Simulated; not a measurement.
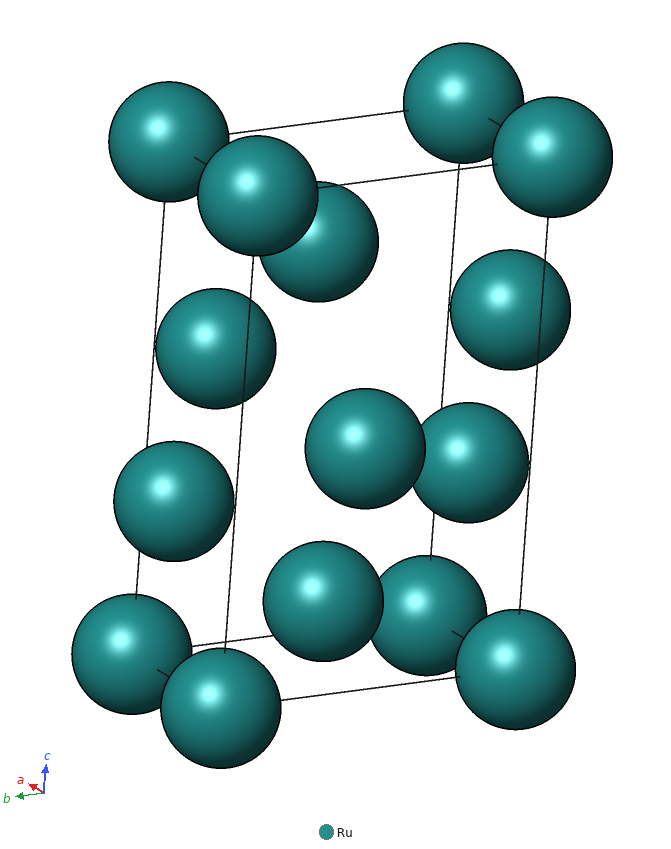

The image is a spheres-only drawing of a crystal, viewed from a general direction. The lines enclose the unit cell; boundary atoms appear with their images.

The lattice constants are a = 2.733 Å, b = 4.214 Å, c = 7.321 Å, α = 90.00°, β = 98.94°, γ = 90.00°.

> How many atoms does the cell contain?

6 (ruthenium), counting shared atoms by their share.

> From which higher-symmetry structure does this one deviate slightly?

Strictly the space group is Cmcm (No. 63, within 0.01 Å). It is a distorted form of a primitive hexagonal structure, space group P6_3/mmc (No. 194) within 0.25 Å: hexagonal close-packed (Mg type).

Origin of the cell: a structure based on an entry of the Materials Project. The cell was then strained or its atoms displaced on purpose. It went into a calculation with the program.

Time and hardware: the PBE single point behind this (6 atoms in its input) took 6.5 s of wall time on 8 threads of Intel Xeon Platinum 8259CL (Skylake/Cascade Lake), with a peak memory of 0.92 GiB. The host was shared, and the program was a development build.
